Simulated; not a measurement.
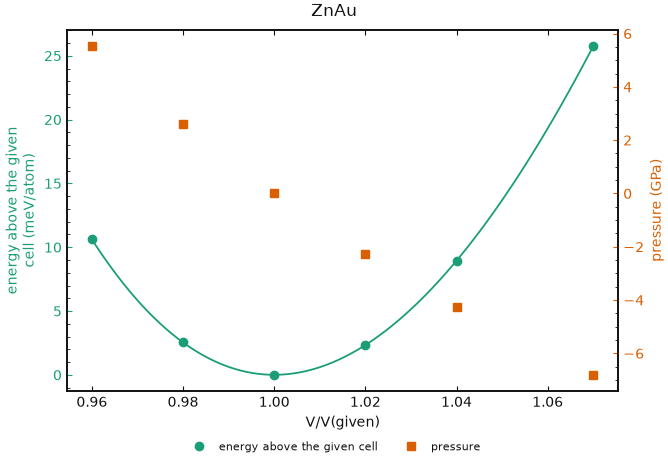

Plotted: energy above the given cell and pressure against V/V(given) for ZnAu, space group Pm-3m (No. 221).

Starting cell:
```
CELL_PARAMETERS angstrom
3.17931 0.00000 0.00000
0.00000 3.17931 0.00000
0.00000 0.00000 3.17931
ATOMIC_POSITIONS crystal
Zn 0.50000 0.50000 0.50000
Au 0.00000 0.00000 0.00000
```

Calculation: plane-wave density functional theory, PAW datasets, Gaussian smearing 0.05 eV: equation of state, the given cell scaled in volume with shape and atoms relaxed at each volume; third-order Birch-Murnaghan fit. Level: PBE, spin-orbit.

```csv
setting,value
PAW set,soft_2
wave cutoff,420 eV
k mesh,10×10×10
symmetry use,detected
```

V(given) is 16.07 Å³/atom.

What equilibrium volume and bulk modulus follow from the curve?

A third-order Birch–Murnaghan fit gives V0 = 16.07 Å³/atom, B0 = 121 GPa and B′ = 5.4.

Read off the course of the pressure.

It falls from 5.5 GPa at V/V(given) 0.96 to −6.8 GPa at 1.07, and changes sign near 1.00.

Time and hardware: 6 of the runs behind this (inputs of 2 atoms) took 4.5 to 23 s of wall time each (median 5.1 s), on 4 threads of Arm Neoverse V2. The hosts were shared with other jobs. The program was a development build.
